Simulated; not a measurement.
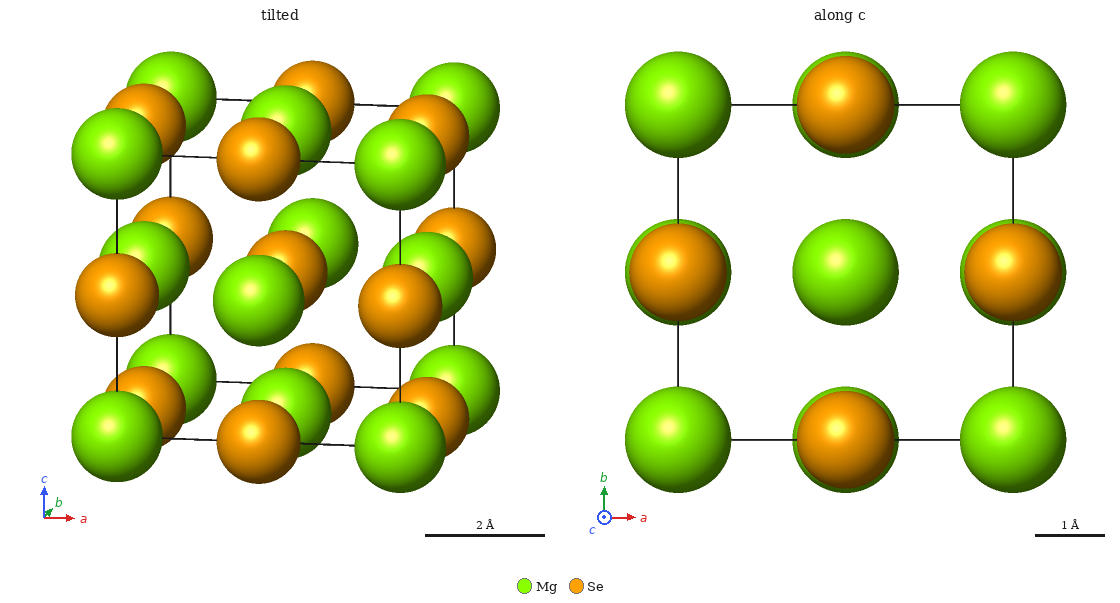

An orthographic spheres-only view of the structure, slightly off an axis and along the c axis. The conventional unit cell is drawn as a box.

**Formula?**

MgSe. The cell holds 4 Mg, 4 Se, counting shared atoms by their share.

**Which of the Bravais lattices applies?**

Face-centred cubic.

**Structure type?**

Rock salt (NaCl type).

Starting structure: a structure as deposited in the Crystallography Open Database. It was relaxed with DFT LDA, scalar-relativistic, plane waves, PAW under a constraint or pressure on the cell, so some stress remains.

At this level of theory the cell isn't at rest (compressed, at 40 GPa), so its distances can differ from those at equilibrium, the more so the softer the solid.

Timing: the LDA cell relaxation behind this (2 atoms in its input) took 6.4 s of wall time on one thread (processor not recorded). The program was a development build.
